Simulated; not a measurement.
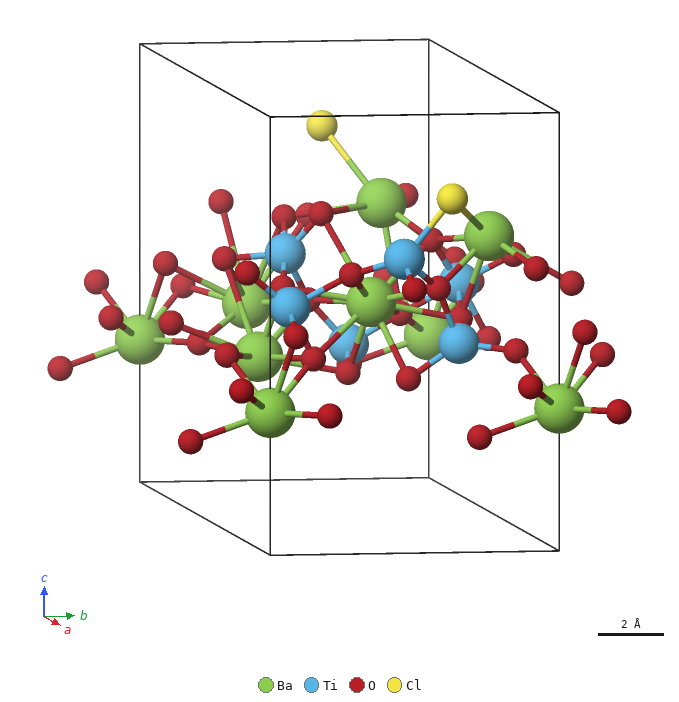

*The input geometry (ball-and-stick view of the cell of the calculation, with the vacuum cut short, seen slightly off an axis; bonded neighbours outside the cell are drawn too). An atom can appear more than once, as a periodic image.*

**Ba₆Ti₆ClO₁₈: molecular dynamics (part 1 of 3)**

Ba₆Ti₆ClO₁₈ (slab, 31 atoms in the cell), computed with DFT PBE, scalar-relativistic, plane waves, PAW, PAW set soft_1, spin-polarised.

The structure derives from an entry of the Crystallography Open Database. One setting was made poor on purpose. The input holds or restrains some coordinates. It belongs to a series of runs on one base structure; here: dynamics from the last frame of the run before.

Log:
```
Warning: md: disabling space-group detection — thermal motion breaks the input geometry's symmetry, so no spatial operation reduces the k-mesh or symmetrises the density; time reversal is kept, so that k and −k are solved as one point where they differ and the mesh holds both, and exact exchange and, on two spinor components, a DFT+U term hold to it where the run has them: on two components no moment then forms, and a state that bears one, which a typed moment (crystal.atoms[].spin; refused beside efield: under a hybrid functional) reaches, can lie lower, under hf by electronvolts; crystal.symmetry.detect: false (a key that needs symmetry detection or time reversal refuses this as the deck is read) with time_reversal: false beside it drops time reversal too
Warning: basis.ecutwfc = 250 eV is below the records' recommended 420 eV, and the density's cutoff is lower with it unless basis.ecutrho_ratio is high enough to keep the records' density cutoff: compare with a run at a higher cutoff
Engine: dft, aarch64-unknown-linux-gnu
Pseudopotentials: kind: paw
Pseudopotential: Ba, paw, valence charge 10, recommended cutoff 420 eV (normal), [file]
Pseudopotential: Ti, paw, valence charge 12, recommended cutoff 420 eV (normal), [file]
Pseudopotential: O, paw, valence charge 6, recommended cutoff 420 eV (normal), [file]
Pseudopotential: Cl, paw, valence charge 7, recommended cutoff 420 eV (normal), [file]
Functional definition: PBE
  parameter kappa = 0.804
  parameter beta = 0.06672455060314922
  exchange = pbe_x(kappa = kappa, mu = beta*pi^2/3)
  correlation = pbe_c(beta = beta)
Crystal: 31 atoms, lattice volume = 1166.245 Å³
Basis set: ecut = 250 eV, 10503 PW (Γ), exchange–correlation on 96×96×180 points (8 copies of the dense FFT grid, shifted against one another)
Bands: 155, of which v1, the nominal top of the filled ones, is band 124 counted from 1 (123 counted from 0)
Symmetry: 1 space group operations
k-points: 1
Non-local potential: Ba, projectors of the file, l = 0: 3, l = 1: 2, l = 2: 2, l = 3: 2
Non-local potential: Ti, projectors of the file, l = 0: 3, l = 1: 2, l = 2: 3, l = 3: 1
Non-local potential: O, projectors of the file, l = 0: 2, l = 1: 2, l = 2: 1
Non-local potential: Cl, projectors of the file, l = 0: 2, l = 1: 2, l = 2: 1
PAW form: soft (Blöchl's): semilocal exchange-correlation on the pseudo side does not see the compensation charge
PAW one-centre angular grid: Ba, 194 points (default); XC on 64 Gauss nodes
PAW one-centre angular grid: Ti, 590 points (default); XC on 64 Gauss nodes
PAW one-centre angular grid: O, 110 points (default); XC on 64 Gauss nodes
PAW one-centre angular grid: Cl, 110 points (default); XC on 64 Gauss nodes
Initial density: superposition of atomic densities (neutral atoms: chi_scale 0, normalization atom)
Starting moments: Σ|m| = 1 μB on 1 of 31 sites
Initial wavefunctions: pseudopotential atomic-orbital guess
Functional: x = pbe(κ = 0.804, μ = 0.2195149727645171), c = pbe(β = 0.06672455060314922)
SCF iter   1: F=—  HF=-62041.490668 eV  |F-HF|=—  |Δ(HF+E_count)|=         —  Δρ=5.13e-2 (↑5.13e-2 ↓5.13e-2)  dr2=1.72e2  dr2_m=4.17e-2  M=1.000 μB ∫|m|=1.017 μB  β_m=0.30  ethr=3.10e-3  ⟨swp⟩=8.5  Hψ=1472  notcnv=0  defer=2
preconditioner: auto → LDOS  [metal: Δε(μ)=0.021 eV  Ē_g=13.038 eV  σ=0.050 eV  W_gap=0.10  n_scr=164 (ndim 8)  ℏωp=14.9 eV  f_vac=0.473  D(μ)=9.89/eV (n_scr^D=36)]
spin=Collinear: LDOS preconditioning applied to the charge; magnetization (m = ρ↑ − ρ↓) channel mixes plain (no charge-response kernel on spin).
SCF iter   2: F=—  HF=-62007.598346 eV  |F-HF|=—  |Δ(HF+E_count)|=    3.39e1  Δρ=3.05e-2 (↑3.03e-2 ↓3.05e-2)  dr2=5.65e1  dr2_m=2.17e-1  M=0.000 μB ∫|m|=0.165 μB  β_m=0.30  ethr=3.10e-3  ⟨swp⟩=4.0  Hψ=736  notcnv=0  defer=52
preconditioner: auto → Resta (q_TF=auto, 2.106 Å⁻¹)  ε∞=3.0  [insulator: Δε(μ)=0.705 eV  Ē_g=10.431 eV  σ=0.050 eV  W_gap=0.54  n_scr=164 (ndim 8)  ℏωp=14.9 eV  f_vac=0.496  D(μ)=11.61/eV (n_scr^D=38)  ε∞_Penn≈3.0  vacuum switching on, ρ_ref=7.9e-3 e/Å³]
spin=Collinear: Resta preconditioning applied to the charge; magnetization (m = ρ↑ − ρ↓) channel mixes plain (no charge-response kernel on spin).
SCF iter   3: F=—  HF=-62002.762577 eV  |F-HF|=—  |Δ(HF+E_count)|=    4.84e0  Δρ=1.64e-2 (↑1.59e-2 ↓1.64e-2)  dr2=1.46e1  dr2_m=1.16e-1  M=0.000 μB ∫|m|=0.111 μB  β_m=0.30  ethr=3.10e-3  ⟨swp⟩=3.0  Hψ=610  notcnv=0  defer=40
SCF iter   4: F=—  HF=-62000.720418 eV  |F-HF|=—  |Δ(HF+E_count)|=    2.04e0  Δρ=1.14e-2 (↑1.12e-2 ↓1.14e-2)  dr2=6.20e0  dr2_m=6.14e-2  M=0.000 μB ∫|m|=0.086 μB  β_m=0.30  ethr=3.10e-3  ⟨swp⟩=2.0  Hψ=520  notcnv=0  defer=54
SCF iter   5: F=—  HF=-61999.886957 eV  |F-HF|=—  |Δ(HF+E_count)|=   8.33e-1  Δρ=6.94e-3 (↑6.89e-3 ↓6.94e-3)  dr2=2.08e0  dr2_m=3.27e-2  M=-0.000 μB ∫|m|=0.080 μB  β_m=0.30  ethr=2.51e-3  ⟨swp⟩=3.0  Hψ=317  notcnv=0  defer=54
SCF iter   6: F=—  HF=-61999.739072 eV  |F-HF|=—  |Δ(HF+E_count)|=   1.48e-1  Δρ=5.14e-3 (↑5.14e-3 ↓5.08e-3)  dr2=1.58e0  dr2_m=1.76e-2  M=-0.003 μB ∫|m|=0.052 μB  β_m=0.30  ethr=8.42e-4  ⟨swp⟩=3.0  Hψ=524  notcnv=0  defer=52
SCF iter   7: F=—  HF=-61999.674652 eV  |F-HF|=—  |Δ(HF+E_count)|=   6.44e-2  Δρ=3.00e-3 (↑3.00e-3 ↓2.88e-3)  dr2=4.77e-1  dr2_m=9.41e-3  M=-0.002 μB ∫|m|=0.039 μB  β_m=0.30  ethr=6.38e-4  ⟨swp⟩=2.0  Hψ=322  notcnv=0  defer=52
Mixer restart at iter 7: flushing history
spin-set hold released at iteration 7 (site moments contracting): the magnetisation degrees of freedom join the quasi-Newton model from the next iteration; the mixer history was flushed
SCF iter   8: F=—  HF=-61999.764869 eV  |F-HF|=—  |Δ(HF+E_count)|=   9.02e-2  Δρ=5.45e-3 (↑5.45e-3 ↓5.39e-3)  dr2=1.91e0  dr2_m=5.07e-3  M=-0.006 μB ∫|m|=0.034 μB  β_m=0.15  ethr=1.93e-4  ⟨swp⟩=2.0  Hψ=532  notcnv=0  defer=52  recentre
SCF iter   9: F=—  HF=-61999.667197 eV  |F-HF|=—  |Δ(HF+E_count)|=   9.77e-2  Δρ=1.87e-3 (↑1.87e-3 ↓1.78e-3)  dr2=1.68e-1  dr2_m=6.16e-3  M=-0.003 μB ∫|m|=0.034 μB  β_m=0.21  ethr=1.93e-4  ⟨swp⟩=3.0  Hψ=428  notcnv=0  defer=52
SCF iter  10: F=—  HF=-61999.673353 eV  |F-HF|=—  |Δ(HF+E_count)|=   6.16e-3  Δρ=1.13e-3 (↑1.13e-3 ↓1.07e-3)  dr2=5.01e-2  dr2_m=2.97e-3  M=-0.006 μB ∫|m|=0.028 μB  β_m=0.11  ethr=6.81e-5  ⟨swp⟩=2.0  Hψ=260  notcnv=0  defer=52
SCF iter  11: F=—  HF=-61999.680799 eV  |F-HF|=—  |Δ(HF+E_count)|=   7.45e-3  Δρ=6.41e-4 (↑6.41e-4 ↓6.29e-4)  dr2=2.02e-2  dr2_m=9.35e-4  M=-0.009 μB ∫|m|=0.023 μB  β_m=0.18  ethr=2.03e-5  ⟨swp⟩=1.0  Hψ=358  notcnv=0  defer=52
SCF iter  12: F=—  HF=-61999.686045 eV  |F-HF|=—  |Δ(HF+E_count)|=   5.25e-3  Δρ=4.58e-4 (↑4.58e-4 ↓4.34e-4)  dr2=1.34e-2  dr2_m=3.59e-5  M=-0.014 μB ∫|m|=0.019 μB  β_m=0.27  ethr=8.19e-6  ⟨swp⟩=2.5  Hψ=416  notcnv=0  defer=52
SCF iter  13: F=—  HF=-61999.685435 eV  |F-HF|=—  |Δ(HF+E_count)|=   6.10e-4  Δρ=2.02e-4 (↑1.89e-4 ↓2.02e-4)  dr2=2.40e-3  dr2_m=4.19e-5  M=-0.021 μB ∫|m|=0.024 μB  β_m=0.36  ethr=5.41e-6  ⟨swp⟩=2.0  Hψ=276  notcnv=0  defer=52
SCF iter  14: F=—  HF=-61999.685642 eV  |F-HF|=—  |Δ(HF+E_count)|=   2.06e-4  Δρ=1.97e-4 (↑1.32e-4 ↓1.97e-4)  dr2=9.92e-4  dr2_m=1.37e-4  M=-0.040 μB ∫|m|=0.043 μB  β_m=0.35  ethr=9.70e-7  ⟨swp⟩=2.0  Hψ=384  notcnv=0  defer=52
SCF iter  15: F=—  HF=-61999.685727 eV  |F-HF|=—  |Δ(HF+E_count)|=   8.58e-5  Δρ=1.92e-4 (↑1.92e-4 ↓1.89e-4)  dr2=1.07e-4  dr2_m=3.69e-4  M=-0.067 μB ∫|m|=0.070 μB  β_m=0.68  ethr=4.02e-7  ⟨swp⟩=2.0  Hψ=412  notcnv=0  defer=52
SCF iter  16: F=—  HF=-61999.686117 eV  |F-HF|=—  |Δ(HF+E_count)|=   3.89e-4  Δρ=3.49e-4 (↑3.49e-4 ↓3.43e-4)  dr2=1.76e-5  dr2_m=1.28e-3  M=-0.125 μB ∫|m|=0.131 μB  β_m=0.76  ethr=4.33e-8  ⟨swp⟩=2.0  Hψ=422  notcnv=0  defer=52  recentre
SCF iter  17: F=—  HF=-61999.686733 eV  |F-HF|=—  |Δ(HF+E_count)|=   6.17e-4  Δρ=4.01e-4 (↑4.01e-4 ↓3.60e-4)  dr2=3.85e-4  dr2_m=1.49e-3  M=-0.135 μB ∫|m|=0.141 μB  β_m=0.88  ethr=7.12e-9  ⟨swp⟩=2.0  Hψ=548  notcnv=0  defer=52
SCF iter  18: F=—  HF=-61999.686727 eV  |F-HF|=—  |Δ(HF+E_count)|=   6.27e-6  Δρ=3.86e-4 (↑3.86e-4 ↓3.63e-4)  dr2=3.27e-4  dr2_m=1.45e-3  M=-0.134 μB ∫|m|=0.139 μB  β_m=0.94  ethr=7.12e-9  ⟨swp⟩=2.0  Hψ=506  notcnv=0  defer=52
SCF iter  19: F=—  HF=-61999.686869 eV  |F-HF|=—  |Δ(HF+E_count)|=   1.42e-4  Δρ=4.36e-4 (↑4.14e-4 ↓4.36e-4)  dr2=1.01e-4  dr2_m=1.91e-3  M=-0.154 μB ∫|m|=0.160 μB  β_m=0.37  ethr=7.12e-9  ⟨swp⟩=2.5  Hψ=499  notcnv=0  defer=52
SCF iter  20: F=—  HF=-61999.686649 eV  |F-HF|=—  |Δ(HF+E_count)|=   2.19e-4  Δρ=3.54e-4 (↑3.54e-4 ↓3.48e-4)  dr2=1.14e-4  dr2_m=1.30e-3  M=-0.126 μB ∫|m|=0.132 μB  β_m=0.99  ethr=7.12e-9  ⟨swp⟩=2.5  Hψ=427  notcnv=0  defer=52
SCF iter  21: F=—  HF=-61999.686441 eV  |F-HF|=—  |Δ(HF+E_count)|=   2.08e-4  Δρ=2.92e-4 (↑2.12e-4 ↓2.92e-4)  dr2=7.02e-4  dr2_m=5.93e-4  M=-0.086 μB ∫|m|=0.089 μB  β_m=0.77  ethr=7.12e-9  ⟨swp⟩=2.5  Hψ=524  notcnv=0  defer=52
SCF iter  22: F=—  HF=-61999.686235 eV  |F-HF|=—  |Δ(HF+E_count)|=   2.06e-4  Δρ=1.14e-4 (↑1.07e-4 ↓1.14e-4)  dr2=1.15e-4  dr2_m=1.10e-4  M=-0.037 μB ∫|m|=0.038 μB  β_m=1.00  ethr=7.12e-9  ⟨swp⟩=3.0  Hψ=492  notcnv=0  defer=52
[...]
Mixer restart at iter 46: flushing history
  greatest PAW one-centre occupation: 1.005 electrons in one spin orbital (limit 2), on the Ti atom at site 1 (counted from 0), in its partial waves of l = 1
NSCF: frozen V_eff on 1 k-points
md step     0: t =     0.00 fs  T =   600.0 K  F+E_penalty+E_count = -61999.74558310 eV  E_kin = 2.016456 eV  conserved = -61997.72912712 eV  (53 SCF iters)
Initial density: handed on by an earlier stage of this run
Starting moments: Σ|m| = 1 μB on 1 of 31 sites; this step starts from the density that it was given
Initial wavefunctions: those handed on with the density
preconditioner: auto → Resta (q_TF=auto, 2.106 Å⁻¹)  ε∞=2.9  [insulator: Δε(μ)=0.186 eV  Ē_g=10.655 eV  σ=0.050 eV  W_gap=0.73  n_scr=164 (ndim 8)  ℏωp=14.9 eV  f_vac=0.549  D(μ)=5.44/eV (n_scr^D=18)  ε∞_Penn≈2.9  vacuum switching on, ρ_ref=8.2e-3 e/Å³]
spin=Collinear: Resta preconditioning applied to the charge; magnetization (m = ρ↑ − ρ↓) channel mixes plain (no charge-response kernel on spin).
md step     1: t =     1.00 fs  T =   591.0 K  F+E_penalty+E_count = -61999.71508246 eV  E_kin = 1.986054 eV  conserved = -61997.72902872 eV  (15 SCF iters)
[... from here on the SCF iterations and repeated set-up lines of each step are left out, up to the last step ...]
md step     2: t =     2.00 fs  T =   576.9 K  F+E_penalty+E_count = -61999.66768396 eV  E_kin = 1.938824 eV  conserved = -61997.72885994 eV  (14 SCF iters)
md step     3: t =     3.00 fs  T =   558.6 K  F+E_penalty+E_count = -61999.60605050 eV  E_kin = 1.877418 eV  conserved = -61997.72863282 eV  (15 SCF iters)
md step     4: t =     4.00 fs  T =   537.2 K  F+E_penalty+E_count = -61999.53377790 eV  E_kin = 1.805414 eV  conserved = -61997.72836392 eV  (14 SCF iters)
md step     5: t =     5.00 fs  T =   513.9 K  F+E_penalty+E_count = -61999.45513082 eV  E_kin = 1.727057 eV  conserved = -61997.72807336 eV  (14 SCF iters)
md step     6: t =     6.00 fs  T =   490.0 K  F+E_penalty+E_count = -61999.37472097 eV  E_kin = 1.646937 eV  conserved = -61997.72778363 eV  (14 SCF iters)
md step     7: t =     7.00 fs  T =   467.0 K  F+E_penalty+E_count = -61999.29714784 eV  E_kin = 1.569631 eV  conserved = -61997.72751723 eV  (13 SCF iters)
md step     8: t =     8.00 fs  T =   446.1 K  F+E_penalty+E_count = -61999.22663197 eV  E_kin = 1.499336 eV  conserved = -61997.72729578 eV  (14 SCF iters)
md step     9: t =     9.00 fs  T =   428.3 K  F+E_penalty+E_count = -61999.16667660 eV  E_kin = 1.439540 eV  conserved = -61997.72713677 eV  (12 SCF iters)
md step    10: t =    10.00 fs  T =   414.4 K  F+E_penalty+E_count = -61999.11979694 eV  E_kin = 1.392746 eV  conserved = -61997.72705089 eV  (12 SCF iters)
md step    11: t =    11.00 fs  T =   404.8 K  F+E_penalty+E_count = -61999.08735082 eV  E_kin = 1.360310 eV  conserved = -61997.72704110 eV  (14 SCF iters)
md step    12: t =    12.00 fs  T =   399.4 K  F+E_penalty+E_count = -61999.06949339 eV  E_kin = 1.342391 eV  conserved = -61997.72710198 eV  (14 SCF iters)
md step    13: t =    13.00 fs  T =   398.1 K  F+E_penalty+E_count = -61999.06525909 eV  E_kin = 1.338038 eV  conserved = -61997.72722104 eV  (14 SCF iters)
md step    14: t =    14.00 fs  T =   400.3 K  F+E_penalty+E_count = -61999.07275519 eV  E_kin = 1.345374 eV  conserved = -61997.72738115 eV  (14 SCF iters)
md step    15: t =    15.00 fs  T =   405.2 K  F+E_penalty+E_count = -61999.08943289 eV  E_kin = 1.361870 eV  conserved = -61997.72756297 eV  (14 SCF iters)
md step    16: t =    16.00 fs  T =   412.0 K  F+E_penalty+E_count = -61999.11239297 eV  E_kin = 1.384645 eV  conserved = -61997.72774754 eV  (14 SCF iters)
md step    17: t =    17.00 fs  T =   419.8 K  F+E_penalty+E_count = -61999.13868284 eV  E_kin = 1.410764 eV  conserved = -61997.72791920 eV  (13 SCF iters)
md step    18: t =    18.00 fs  T =   427.7 K  F+E_penalty+E_count = -61999.16555077 eV  E_kin = 1.437484 eV  conserved = -61997.72806632 eV  (14 SCF iters)
md step    19: t =    19.00 fs  T =   435.2 K  F+E_penalty+E_count = -61999.19063685 eV  E_kin = 1.462455 eV  conserved = -61997.72818163 eV  (15 SCF iters)
md step    20: t =    20.00 fs  T =   441.5 K  F+E_penalty+E_count = -61999.21209423 eV  E_kin = 1.483832 eV  conserved = -61997.72826213 eV  (13 SCF iters)
```

Cost: the PBE dynamics run behind this (31 atoms in its input) took 28 min on 4 threads of Arm Neoverse V2, with a peak memory of 1.1 GiB. The command was `dft run input.yaml --threads 4 --pin off --max-ram 10240MiB --backend cpu --events-out ev --progress --plain --runs-dir out`. The host was shared, so the time is rough. The program was a development build.
